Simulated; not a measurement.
Single-point calculation, with input and output: B12HN12Cl

B12HN12Cl (slab, 26 atoms in the cell), computed with DFT, PBE, dispersion d3bj, plane waves, PAW, no spin polarisation.

The structure derives from an entry of the Crystallography Open Database.

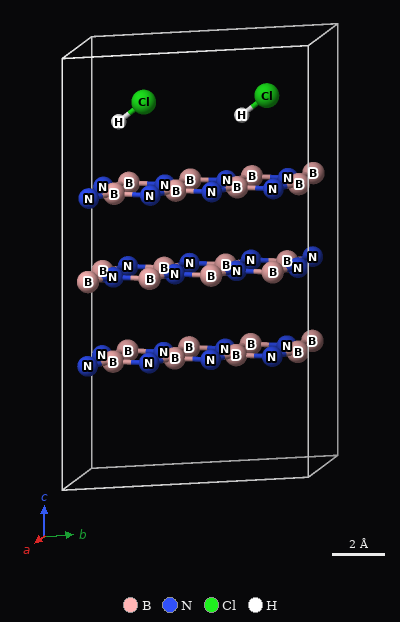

Fig. 1: The structure as given in the input (ball-and-stick view of the 1 × 2 repeat of the cell, with the vacuum cut short, seen slightly off an axis). An atom can appear more than once, as a periodic image.

Input file:
```yaml
crystal:
  lattice:
    - [5.0128762177, 0.0, 0.0]
    - [-2.5064381088, 4.3412781505, 0.0]
    - [0.0, 0.0, 26.2768490528]
  atoms:
    - { symbol: B, position: [0.1666666667, 0.3333333333, 0.323478663] }
    - { symbol: B, position: [0.1666666667, 0.8333333333, 0.323478663] }
    - { symbol: B, position: [0.6666666667, 0.3333333333, 0.323478663] }
    - { symbol: B, position: [0.6666666667, 0.8333333333, 0.323478663] }
    - { symbol: "N", position: [0.3333333333, 0.1666666667, 0.323478663] }
    - { symbol: "N", position: [0.3333333333, 0.6666666667, 0.323478663] }
    - { symbol: "N", position: [0.8333333333, 0.1666666667, 0.323478663] }
    - { symbol: "N", position: [0.8333333333, 0.6666666667, 0.323478663] }
    - { symbol: B, position: [0.3500789233, 0.173790359, 0.4509497352] }
    - { symbol: B, position: [0.3501000123, 0.6738052196, 0.4509799524] }
    - { symbol: B, position: [0.8500752303, 0.1737747526, 0.4509733275] }
    - { symbol: B, position: [0.850084765, 0.6738074574, 0.4509809777] }
    - { symbol: "N", position: [0.1834228237, 0.3404575615, 0.4509793325] }
    - { symbol: "N", position: [0.1834314442, 0.8404761317, 0.4509670582] }
    - { symbol: "N", position: [0.6834133856, 0.3404570576, 0.4509925156] }
    - { symbol: "N", position: [0.6834278482, 0.8404657691, 0.4509404166] }
    - { symbol: B, position: [0.1978660897, 0.350445168, 0.577203465] }
    - { symbol: B, position: [0.1979621188, 0.8496522494, 0.5772966575] }
    - { symbol: B, position: [0.6988536831, 0.3504933141, 0.5773378364] }
    - { symbol: B, position: [0.6979833748, 0.84982218, 0.5772026702] }
    - { symbol: "N", position: [0.3649348871, 0.1836431697, 0.5782616243] }
    - { symbol: "N", position: [0.3646737764, 0.6833940938, 0.57674822] }
    - { symbol: "N", position: [0.8647494765, 0.1832706904, 0.57727603] }
    - { symbol: "N", position: [0.8649984492, 0.6834760936, 0.5768985629] }
    - { symbol: Cl, position: [0.5182908912, 0.5474545552, 0.7075758099] }
    - { symbol: H, position: [0.4033351234, 0.3165230593, 0.6765217835] }
basis:
  ecutwfc: 420
  ecutrho_ratio: 6
kpoints:
  mp_grid: { grid: [6, 6, 1] }
hamiltonian:
  xc: pbe
  dispersion: d3bj
scf:
  occupations: { method: fermi_dirac, width: 0.025 }
output:
  forces: true
  eigenvalues: true
efield:
  axis: 3
  dipole_correction: true
  ramp_width: 0.04
```

Run on 4 threads of Intel Xeon @ 2.50GHz (Skylake/Cascade Lake), 32 GiB of memory available, shared host.

Launched with:
```bash
dft run input.yaml --threads 4 --pin off --max-ram 10240MiB --backend cpu --events-out ev --progress --plain --runs-dir out
```

Log:
```
Engine: dft, x86_64-unknown-linux-gnu
Pseudopotentials: kind: paw
Pseudopotential: B, paw, valence charge 3, recommended cutoff 420 eV (normal), B.paw
Pseudopotential: N, paw, valence charge 5, recommended cutoff 420 eV (normal), N.paw
Pseudopotential: Cl, paw, valence charge 7, recommended cutoff 420 eV (normal), Cl.paw
Pseudopotential: H, paw, valence charge 1, recommended cutoff 420 eV (normal), H.paw
Functional definition: PBE
  parameter kappa = 0.804
  parameter beta = 0.06672455060314922
  exchange = pbe_x(kappa = kappa, mu = beta*pi^2/3)
  correlation = pbe_c(beta = beta)
Crystal: 26 atoms, lattice volume = 571.844 Å³
Basis set: ecut = 420 eV, 11265 PW (Γ), exchange–correlation on 90×90×432 points (8 copies of the dense FFT grid, shifted against one another)
Bands: 78, of which v1, the nominal top of the filled ones, is band 52 counted from 1 (51 counted from 0)
Symmetry: 1 space group operations
Space group: P1 (ITA 1), of the structure as read, at distance tolerance 8.3e-5 Å
k-points: 20 of 36 (time reversal used)
Non-local potential: B, projectors of the file, l = 0: 2, l = 1: 2, l = 2: 1
Non-local potential: N, projectors of the file, l = 0: 2, l = 1: 2, l = 2: 1
Non-local potential: Cl, projectors of the file, l = 0: 2, l = 1: 2, l = 2: 2
Non-local potential: H, projectors of the file, l = 0: 2, l = 1: 1
PAW form: soft (Blöchl's): semilocal exchange-correlation on the pseudo side does not see the compensation charge
PAW one-centre angular grid: B, 110 points (default); XC on 64 Gauss nodes
PAW one-centre angular grid: N, 110 points (default); XC on 64 Gauss nodes
PAW one-centre angular grid: Cl, 110 points (default); XC on 64 Gauss nodes
PAW one-centre angular grid: H, 110 points (default); XC on 64 Gauss nodes
Initial density: superposition of atomic densities (neutral atoms: chi_scale 0, normalization atom), corrected by the library's trained network
Initial wavefunctions: pseudopotential atomic-orbital guess
Functional: x = pbe(κ = 0.804, μ = 0.2195149727645171), c = pbe(β = 0.06672455060314922)
SCF iter   1: F=—  HF=-7608.185016 eV  |F-HF|=—  |Δ(HF+E_count)|=         —  Δρ=1.60e-3  dr2=3.02e-2  ethr=1.77e-3  p=-0.066 e·Å  D=-2.09e-2 V/Å  ΔV_dip=0.55 eV  dr2_dipole=2.54e-3  V_vac-E_F(+/−)=3.96/3.41 eV  ⟨swp⟩=12.7  Hψ=10303  notcnv=0  defer=190
efield: sawtooth ramp at fractional position 0.9955 (placed from the atoms, in the widest stretch of the axis that holds none; the zero of the levels goes with the place), width 0.0400; the density the first Hamiltonian is built on has a dipole p = -0.066 e·Å; the dipole correction subtracts the counter field D = -2.09e-2 V/Å, which shifts the + side's vacuum level by +0.55 eV against the − side's; the planar-averaged density in the ramp window peaks in size at 7.5e-5 e/Å³
preconditioner: auto → Resta (q_TF=auto, 2.054 Å⁻¹)  ε∞=2.2  [insulator: Δε(μ)=4.263 eV  Ē_g=14.597 eV  σ=0.025 eV  W_gap=1.00  n_scr=94 (ndim 8)  ℏωp=15.8 eV  f_vac=0.546  D(μ)=0.00/eV (n_scr^D=0)  ε∞_Penn≈2.2  vacuum switching on, ρ_ref=1.5e-2 e/Å³]
SCF iter   2: F=—  HF=-7608.184940 eV  |F-HF|=—  |Δ(HF+E_count)|=   7.62e-5  Δρ=8.36e-4  dr2=3.45e-3  ethr=2.90e-5  p=-0.101 e·Å  D=-3.20e-2 V/Å  ΔV_dip=0.84 eV  dr2_dipole=3.80e-4  V_vac-E_F(+/−)=4.40/3.56 eV  ⟨swp⟩=2.9  Hψ=2919  notcnv=0  defer=406
SCF iter   3: F=—  HF=-7608.186175 eV  |F-HF|=—  |Δ(HF+E_count)|=   1.24e-3  Δρ=2.61e-4  dr2=3.81e-4  ethr=3.31e-6  p=-0.120 e·Å  D=-3.80e-2 V/Å  ΔV_dip=1.00 eV  dr2_dipole=4.02e-5  V_vac-E_F(+/−)=4.64/3.64 eV  ⟨swp⟩=2.1  Hψ=2097  notcnv=0  defer=406
SCF iter   4: F=—  HF=-7608.186424 eV  |F-HF|=—  |Δ(HF+E_count)|=   2.49e-4  Δρ=1.20e-4  dr2=7.75e-5  ethr=3.67e-7  p=-0.129 e·Å  D=-4.07e-2 V/Å  ΔV_dip=1.07 eV  dr2_dipole=7.96e-7  V_vac-E_F(+/−)=4.73/3.66 eV  ⟨swp⟩=2.0  Hψ=2281  notcnv=0  defer=406
SCF iter   5: F=—  HF=-7608.186260 eV  |F-HF|=—  |Δ(HF+E_count)|=   1.64e-4  Δρ=3.38e-5  dr2=4.63e-6  ethr=7.46e-8  p=-0.130 e·Å  D=-4.11e-2 V/Å  ΔV_dip=1.08 eV  dr2_dipole=3.55e-8  V_vac-E_F(+/−)=4.74/3.66 eV  ⟨swp⟩=2.0  Hψ=2628  notcnv=0  defer=406
SCF iter   6: F=—  HF=-7608.186265 eV  |F-HF|=—  |Δ(HF+E_count)|=   4.84e-6  Δρ=7.40e-6  dr2=2.48e-7  ethr=4.45e-9  p=-0.130 e·Å  D=-4.13e-2 V/Å  ΔV_dip=1.08 eV  dr2_dipole=6.96e-11  V_vac-E_F(+/−)=4.74/3.66 eV  ⟨swp⟩=2.0  Hψ=1939  notcnv=0  defer=406
SCF iter   7: F=-7608.186265 eV  HF=-7608.186265 eV  |F-HF|=1.81e-8  |Δ(HF+E_count)|=   3.74e-7  Δρ=2.20e-6  dr2=1.97e-8  ethr=9.62e-11  p=-0.130 e·Å  D=-4.13e-2 V/Å  ΔV_dip=1.08 eV  dr2_dipole=2.46e-10  V_vac-E_F(+/−)=4.74/3.66 eV  ⟨swp⟩=21.9  Hψ=11148  notcnv=0
SCF 1 converged in 7 iterations: F = -7608.186265 eV  dr2 = 1.97e-8
  greatest PAW one-centre occupation: 0.908 electrons in one spin orbital (limit 2), on the Cl atom at site 24 (counted from 0), in its partial waves of l = 0
SCF converged after 7 iterations
Free energy (F): -7608.186265 eV
Harris-Foulkes:  -7608.186265 eV  (|F-HF|=1.81e-8)
Internal energy: -7608.186265 eV  (E = F + TS)
E sigma→0 (E₀):  -7608.186265 eV
Fermi energy:    0.403454 eV
Dipole field:    D = -0.041252 V/Å  (p = -0.130364 e·Å, saw-weighted, corrected)
Work function:   Φ+ = 4.7445 eV   Φ− = 3.6605 eV
Levels:          The Fermi level and band energies are counted from a zero that moves with the ramp; work functions are not
--- Per-component energies (eV) ---
  E_band       = -914.950059
  E_kinetic    = 2371.795405
  E_local      = -71840.559354  (includes V_loc(G=0)·N_el)
  E_nonlocal   = 723.739100
  E_hartree    = 34805.256190
  E_xc         = -1220.795895
  E_vxc        = -1503.891746  (∫ρ·V_xc dr)
  E_paw        = -3141.447342  (= ΣΔE_a)
  E_vpaw       = -271.417887  (= ΣTr[D̂ρ^β])
  E_aug_tail   = 0.000098  (compensation charges beyond the density's cutoff)
  E_efield     = 0.002689  (sawtooth field / dipole correction)
  E_vefield    = -5.121627  (∫n·V_field dr)
  E_ewald      = 30696.814014
  E_disp       = -2.991170  (pairwise vdW)
  E_smearing   = -0.000000  (= −TS)
  E_closure    = 0.000000  (closes the sum)
  Σ components = -7608.186265   (vs F -7608.186265, Δ=0.00e0)
--- Forces (eV/Å), atoms counted from 1 ---
  atom   1  B      0.00043682     0.00058334     0.02424065
  atom   2  B      0.00066733    -0.00004463     0.02442317
  atom   3  B      0.00088864     0.00057729     0.02412717
  atom   4  B      0.00065565     0.00021568     0.02475414
  atom   5  N      0.00193578     0.00086374    -0.02023645
  atom   6  N      0.00187189     0.00074685    -0.02088205
  atom   7  N      0.00189460     0.00093161    -0.02064818
  atom   8  N      0.00198203     0.00071651    -0.02083930
  atom   9  B      0.00108619     0.00005554    -0.00216651
  atom  10  B      0.00011879     0.00107846    -0.00237434
  atom  11  B      0.00010566     0.00074752    -0.00255173
  atom  12  B      0.00098991     0.00043877    -0.00272477
  atom  13  N     -0.00025433     0.00011424    -0.00480355
  atom  14  N     -0.00088182     0.00027623    -0.00538026
  atom  15  N     -0.00093464     0.00014334    -0.00560370
  atom  16  N     -0.00076882     0.00027434    -0.00518230
  atom  17  B      0.00140908    -0.00398311     0.00521557
  atom  18  B      0.00422126     0.00785298    -0.00270238
  atom  19  B     -0.00834745    -0.00833690     0.00489182
  atom  20  B      0.00225748     0.00630234    -0.00533176
  atom  21  N     -0.00509465    -0.00756345    -0.00733310
  atom  22  N      0.00493613     0.00472635     0.00675572
  atom  23  N     -0.00229421     0.00679658     0.00112507
  atom  24  N     -0.01812129    -0.00569724     0.01595401
  atom  25  Cl     0.00074195    -0.01210436    -0.00841946
  atom  26  H      0.01049771     0.00428567     0.00565947
  max |Σ_I F_I| component: 3.31e-5 eV/Å
--- Band table (eV; the first three rows and the last of 20) ---
  k-point 0: bands = ["-19.5299", "-19.4219", "-19.3271", "-16.4871", "-16.3800", "-16.3751", "-16.3746", "-16.3510", "-16.3396", "-16.3376", "-16.3276", "-16.3209", "-16.3204", "-10.6816", "-10.6805", "-10.6787", "-10.6525", "-10.6501", "-10.6450", "-10.6330", "-10.6300", "-10.6262", "-7.7339", "-7.1735", "-6.8433", "-6.2319", "-5.9305", "-5.9296", "-5.9292", "-5.9019", "-5.8998", "-5.8994", "-5.8844", "-5.8834", "-5.8833", "-3.3108", "-3.2539", "-3.1283", "-3.1264", "-3.1132", "-3.1081", "-3.1004", "-3.0996", "-3.0671", "-3.0485", "-3.0342", "-2.7104", "-2.6737", "-2.6580", "-2.3726", "-2.3454", "-2.3415", "2.5789", "2.5792", "2.6041", "2.8657", "2.9721", "2.9972", "3.0076", "3.2386", "3.5261", "3.5435", "3.5491", "4.3747", "4.9297", "5.0705", "5.6321", "6.4027", "6.4640", "7.7711", "7.7950", "7.8253", "7.8377", "7.9742", "7.9930", "8.0411", "8.0481", "8.1288"]
  k-point 1: bands = ["-19.3950", "-19.2886", "-19.1953", "-16.7658", "-16.7088", "-16.6660", "-16.4858", "-16.4146", "-16.4139", "-16.3757", "-16.3691", "-16.3494", "-16.3440", "-10.4518", "-10.4500", "-10.4211", "-10.4144", "-10.3980", "-10.3945", "-10.0976", "-10.0607", "-10.0370", "-7.5570", "-7.1021", "-6.7456", "-6.2857", "-6.2850", "-6.2548", "-6.2540", "-6.2363", "-6.2362", "-6.0675", "-5.7871", "-5.7581", "-5.7418", "-3.7505", "-3.6819", "-3.6614", "-3.6560", "-3.3857", "-3.3693", "-3.3655", "-3.3560", "-3.2811", "-3.1978", "-3.1383", "-3.1077", "-2.7782", "-2.7444", "-2.7122", "-2.3878", "-2.3626", "2.8353", "2.8585", "3.1290", "3.1988", "3.2284", "3.3645", "3.4687", "3.6906", "3.7089", "3.7316", "4.2240", "4.5779", "4.9948", "5.2204", "5.7036", "6.5939", "6.6954", "7.4692", "7.7929", "7.9812", "8.0455", "8.1042", "8.1773", "8.2590", "8.4275", "8.5205"]
  k-point 2: bands = ["-18.9976", "-18.8960", "-18.8076", "-17.5628", "-17.4831", "-17.4172", "-16.5048", "-16.4855", "-16.4714", "-16.4306", "-16.4263", "-16.3964", "-16.3931", "-9.8595", "-9.8571", "-9.8289", "-9.8205", "-9.8049", "-9.8008", "-8.6760", "-8.6407", "-8.6170", "-7.1701", "-7.1063", "-7.1044", "-7.0731", "-7.0718", "-7.0538", "-7.0527", "-6.9189", "-6.2935", "-5.5813", "-5.3752", "-5.3472", "-5.3319", "-5.0946", "-5.0706", "-5.0623", "-4.9422", "-4.3739", "-4.0164", "-3.9930", "-3.9811", "-3.7742", "-3.3645", "-3.3542", "-3.2524", "-3.2145", "-2.8498", "-2.8128", "-2.4376", "-2.4117", "3.4116", "3.4364", "3.6383", "3.6792", "3.7530", "4.0238", "4.0379", "4.1012", "4.8620", "5.0963", "5.2680", "5.3238", "5.6294", "5.8097", "6.1451", "6.4367", "6.9084", "7.0882", "7.2706", "7.6367", "7.9887", "8.2298", "8.3141", "8.4282", "8.5573", "8.6956"]
  k-point 19: bands = ["-18.3670", "-18.3622", "-18.2764", "-18.2663", "-18.1949", "-18.1876", "-16.5261", "-16.5198", "-16.4857", "-16.4645", "-16.4473", "-16.4233", "-16.4138", "-9.3870", "-9.3854", "-9.3711", "-9.3598", "-9.3561", "-9.3506", "-7.6680", "-7.6635", "-7.6448", "-7.6372", "-7.6297", "-7.6232", "-7.0661", "-6.8984", "-6.8909", "-6.8720", "-6.8681", "-6.8495", "-6.8462", "-6.0951", "-6.0763", "-5.4559", "-5.4489", "-4.7774", "-4.7698", "-4.7482", "-4.7468", "-4.7233", "-4.7199", "-4.7085", "-4.7062", "-3.4240", "-3.4051", "-3.3390", "-3.2490", "-2.8998", "-2.8671", "-2.4622", "-2.4419", "3.7213", "3.7631", "3.8630", "3.9300", "3.9678", "4.1821", "4.1861", "5.0635", "5.0851", "5.4272", "5.9208", "6.1131", "6.1608", "6.5926", "6.6469", "6.7387", "6.7934", "6.9195", "7.0780", "7.2470", "7.6233", "7.6929", "7.7847", "8.0572", "8.4684", "8.6099"]
```

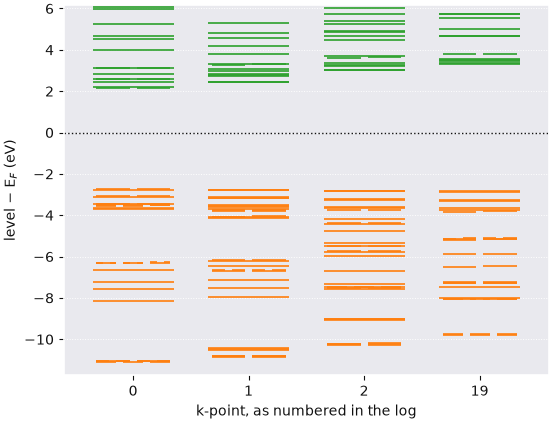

Fig. 2: Kohn–Sham levels near the Fermi level (dotted) at the few k-points that the log prints; levels within 0.02 eV of each other stand side by side. Among these points the highest filled and lowest empty levels are 4.92 eV apart; the gap on the full mesh, 4.35 eV, has an edge at a point that isn't printed.

Summary:

- outcome: converged
- electrons treated: 104
- free energy: −7608.1863 eV
- Fermi energy: 0.403 eV
- gap on the k-point mesh: 4.35 eV
- largest force (length of the vector): 0.025 eV/Å
- wall time: 27 s (CPU time 1.7 min)
- peak memory: 1.8 GiB

Remarks:

Settings chosen away from the usual ones: scf.occupations.method set to fermi_dirac (from gaussian); scf.occupations.width set to 0.025 (from 0.05); basis.ecutrho_ratio set to 6.
